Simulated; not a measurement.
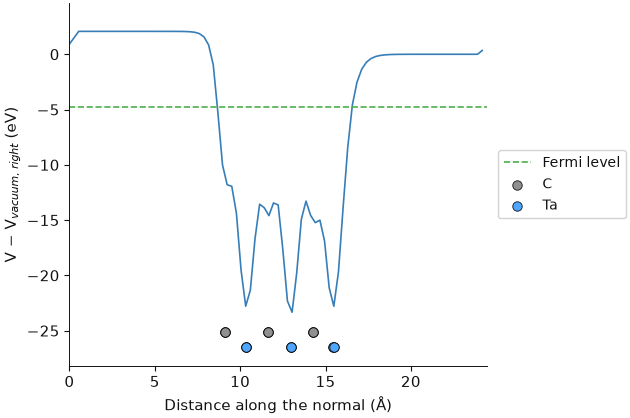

Plane-averaged electrostatic potential energy of an electron across the slab; circles at the bottom mark the heights of the atoms. System: a (111) slab cut from TaC (Fm-3m), ended by Ta above and C below, 24 atoms in the cell, the slab at its places in the relaxed adsorbed structure. Method: DFT PBE+D3(BJ), scalar-relativistic, plane waves, PAW, no spin polarisation, 4×4×1 k mesh, Gaussian smearing of 0.1 eV.

The work function is 4.74 eV at the right face and 6.81 eV at the left. The vacuum level is 2.07 eV higher at the left than at the right, so the slab carries a dipole along its normal; the ramp in the vacuum, at or near the edge of the plot, is the dipole correction that keeps each side flat. The outermost atoms are 6.4 Å apart, which leaves 18.1 Å of vacuum in a cell 24.5 Å high.

The atoms aren't at rest in this cell (largest force 3.5 eV/Å), so the relaxed material can differ. Spin-orbit coupling is left out, which matters for Ta.

Timing: the PBE+D3(BJ) single point behind this (24 atoms in its input) took 39 s on 4 threads of Intel Xeon at 2.7 GHz, with a peak memory of 2.3 GiB. The host was shared with other jobs. The program was a development build.
